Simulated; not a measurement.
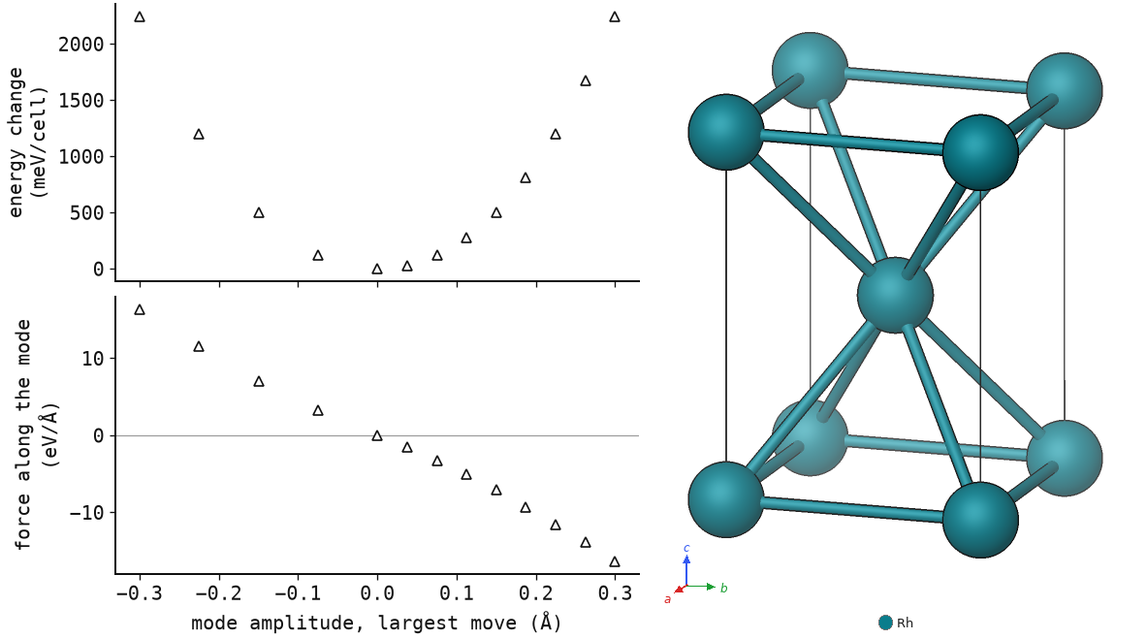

The plot gives the computed energy change and force along the mode against mode amplitude for Rh, space group Fm-3m (No. 225). The cell is drawn beside the plot.

The given structure:
```
CELL_PARAMETERS angstrom
0.00000 -1.90155 -1.90155
0.00000 1.90155 -1.90155
3.80310 0.00000 0.00000
ATOMIC_POSITIONS crystal
Rh 0.50000 0.50000 0.50000
Rh 0.00000 0.00000 0.00000
```

Displacement pattern for amplitude 1 (x, y, z for each atom, in the order of the cell):
```tsv
atom	x	y	z
Rh1	-1.00	0.00	0.00
Rh2	1.00	0.00	0.00
```

How it was computed, with an electronic-structure code: a normal mode of the cell frozen into a crystal at growing amplitude, by plane-wave density functional theory with PAW datasets, free energies less that of the undisturbed cell; scalar-relativistic. Level: PBE, no spin polarisation.

- wave cutoff: 420 eV
- k mesh: 18×18×12
- occupations: Gaussian
- smearing width: 0.15 eV
- k shift: (0, 0, 0) (mesh steps)
- start: as given

The points at mode amplitude −0.225, −0.075, 0.15 and 0.3 follow from computed ones by symmetry.

Question: Does the undistorted structure sit at the bottom of the curve?

Answer: Yes: the energy rises on both sides of the starting structure, which is therefore a minimum along this path.

Question: What does the force along the mode do across the range?

Answer: It falls from 16.4 eV/Å at mode amplitude −0.3000 Å to −16.4 eV/Å at 0.3000 Å, and changes sign near 0.000 Å.

Caveats: reference crystal is not relaxed.

Run times: 9 of the runs behind this (PBE single point; inputs of 2 atoms) took 4.1 to 6.6 s of wall time each (median 5 s), on 2 threads of Intel Xeon Platinum 8488C (Sapphire Rapids). Launch command: `dft run input.yaml --threads 2 --pin off --max-ram 5120MiB --backend cpu --events-out ev --progress --plain --runs-dir out`. The hosts were shared with other jobs. The program was a development build.
